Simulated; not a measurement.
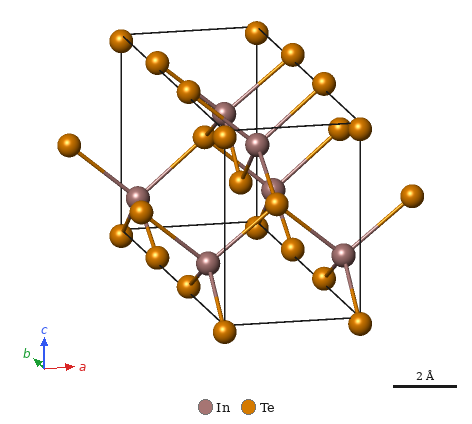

A ball-and-stick rendering, viewed slightly off an axis. Thin lines show the conventional unit cell, with boundary atoms drawn in all their periodic places. Some neighbours outside the box are added. Cell: a = 4.46 Å, b = 13.40 Å, c = 6.40 Å, α = 90.00°, β = 90.00°, γ = 90.00°.

Origin of the cell: a structure listed in the Materials Project. Earlier steps of the study may have refined or changed the cell and positions. It was run through an electronic-structure code as a DFT input.

Notes on the structure:

Answer. The solid is In$_{2}$Te$_{3}$. It takes space group Imm2 (No. 44) on a body-centred orthorhombic lattice. The cell holds 10 atoms (4 In, 6 Te), Z = 2. Each In atom has four Te in a tetrahedral arrangement at about 2.8 to 2.9 Å around it. Te takes two kinds of site: 4d with three In in a trigonal pyramidal arrangement at about 2.9 Å; 2a with two In in a bent arrangement at about 2.8 Å. The bonds build a three-dimensional framework.

Run with DFT PBE, scalar-relativistic, plane waves, PAW and these settings: an energy cutoff of 420 eV, k-points about 0.17 Å⁻¹ apart, Gaussian smearing of 0.01 eV, no spin polarisation.

Metal or not?

Answer. A semiconductor at this level, with a gap of 0.11 eV, indirect.

What charge does Bader's analysis assign to each element?

Answer. In +0.71 e; Te -0.48 e.

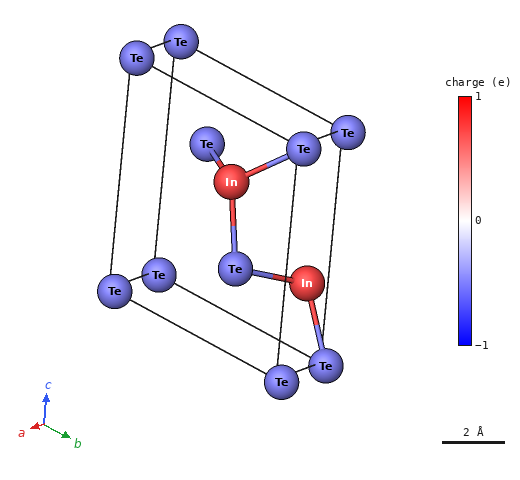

The atoms coloured by those charges. The run's cell of 5 atoms is drawn in a reduced setting, so axes and origin can differ from the first picture.

Is the structure relaxed at this level of theory?

Answer. Yes. All forces vanish to within 0.01 eV/Å. The pressure is 0.0 GPa, close to zero.

Cost: the PBE single point behind this (5 atoms in its input) took 7.8 min of wall time on one thread of Intel Xeon Platinum 8259CL (Skylake/Cascade Lake), with a peak memory of 1.8 GiB. Command: `dft run input.yaml --threads 1 --pin off --max-ram 2560MiB --backend cpu --events-out ev --progress --plain --runs-dir out`. The host was shared, so the time is rough. The program was a development build.
